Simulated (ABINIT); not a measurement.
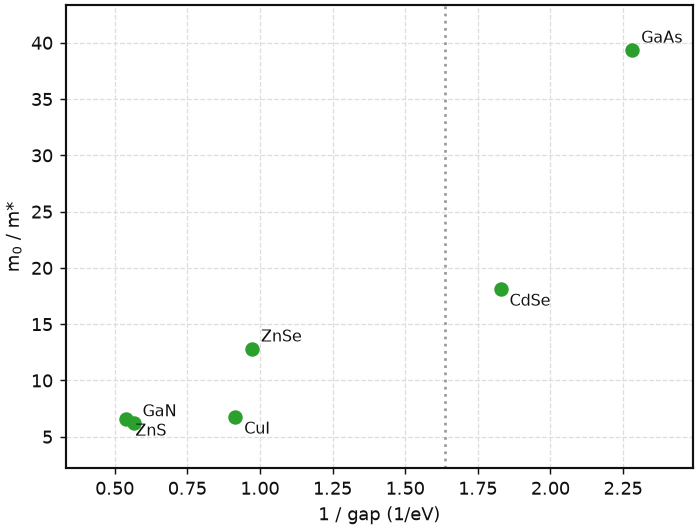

Inverse electron mass at the conduction-band bottom at Γ (harmonic mean of the principal masses, from density-functional perturbation theory in ABINIT) against the inverse direct gap on the same cell, functional and potentials, for zincblende compounds. No spin polarisation, no spin-orbit coupling; potentials: PseudoDojo NC SR LDA v0.4.1 standard, PseudoDojo NC SR PBE v0.4.1 standard, PseudoDojo NC SR PBEsol v0.4 stringent and PseudoDojo NC SR PBEsol v0.4.1 standard.

```
compound  functional  a (Å)  gap at Γ (eV)   m*/m0
    GaAs      PBEsol  5.654          0.438  0.0254
    CdSe         PBE  6.141          0.547   0.055
    ZnSe         LDA  5.668          1.028   0.078
     CuI         PBE  6.063          1.093   0.149
     GaN         LDA  4.507          1.769   0.162
     ZnS         LDA  5.404          1.851   0.153
```

Question: InP (PBEsol, a = 5.861 Å) has a gap of 0.611 eV (dotted line). Estimate its electron mass.

Answer: The two-band k·p rule m0/m* = 1 + Ep/Eg turns each pair into an energy Ep: GaAs 16.8, CdSe 9.3, ZnSe 12.2, CuI 6.3, GaN 9.2 and ZnS 10.3 eV, with a median of 9.8 eV. Ep varies from compound to compound, so the gap fixes the mass only roughly. With the median, m*/m0 = 1/(1 + 9.8/0.611) = 0.059. The run gives 0.048 (Ep = 12.2 eV), so the estimate is 23 % high.

This Ep is only what the two-band rule gives at this level of theory; tabulated Kane energies are larger. An understated gap makes such a mass too light. Spin-orbit coupling is left out, which matters for I, In, Se and As. The usual form of CdSe is wurtzite, though both occur. The usual form of GaN is wurtzite.

Cost: 14 timed runs behind this (inputs of 2 atoms) took 15 s to 5.7 min of wall time each (median 42 s), on 1 to 4 threads or MPI ranks of various Arm Neoverse and Intel Xeon processors. Among them: LDA single point (3 runs), 15 to 27 s each on 1 to 4 threads or MPI ranks; PBEsol single point (2 runs), 39 to 44 s each on one thread; PBE single point (2 runs), 35 s to 2 min each on 1 to 4 threads or MPI ranks. This isn't a like-for-like benchmark. The hosts were shared with other jobs, which can slow a run.
